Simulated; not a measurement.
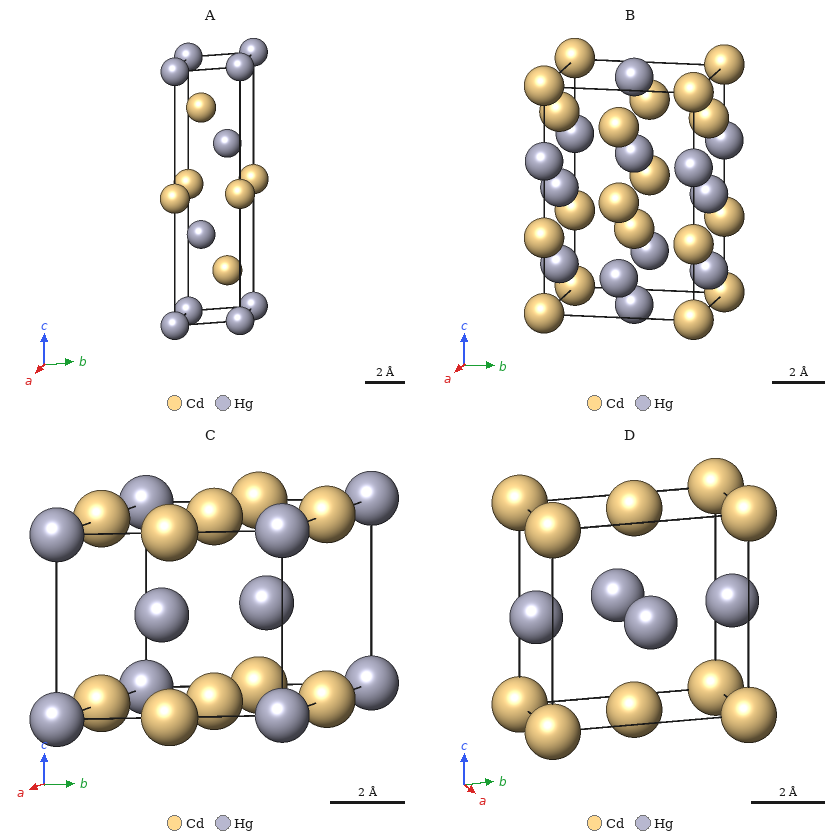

Four structures of CdHg, each relaxed to rest (conventional cells in solid outline, small ones repeated, each panel with its own scale). Method: DFT PBE, scalar-relativistic, plane waves, PAW, without spin polarisation.

**Give the type and space group of each panel.**

A: 6 atoms a cell on a rhombohedral (trigonal R) lattice, R-3m; B: 12 atoms a cell on a base-centred orthorhombic lattice, Amm2; C: 6 atoms a cell on a primitive hexagonal lattice, P6/mmm; D: 4 atoms a cell on a base-centred orthorhombic lattice, Cmmm.

**Rank them by energy, lowest first.**

A, then B (+10 meV/atom), D (+20 meV/atom) and C (+31 meV/atom), energies at zero smearing.

**Collect the results in a table.**

| panel | structure | E − E(lowest) (meV/atom) | volume (Å³/atom) | gap (eV) |
| --- | --- | --- | --- | --- |
| A | R-3m | 0 | 24.9 | metal |
| B | Amm2 | 10 | 24.5 | metal |
| D | Cmmm | 20 | 24.7 | metal |
| C | P6/mmm | 31 | 27.8 | metal |

Some of these may be structure types tried for this composition rather than known phases, and the most stable form need not be among them. Gaps are taken on the k-mesh, the band path or extra points of each run.

Run times: 4 timed runs behind this (PBE cell relaxation; inputs of 2 to 6 atoms) needed 2.3 to 7.4 min of wall time each, on one thread of Arm Neoverse V2 or Intel Xeon 6975P-C (Granite Rapids), where recorded. Some hosts were shared, and the program was a development build.
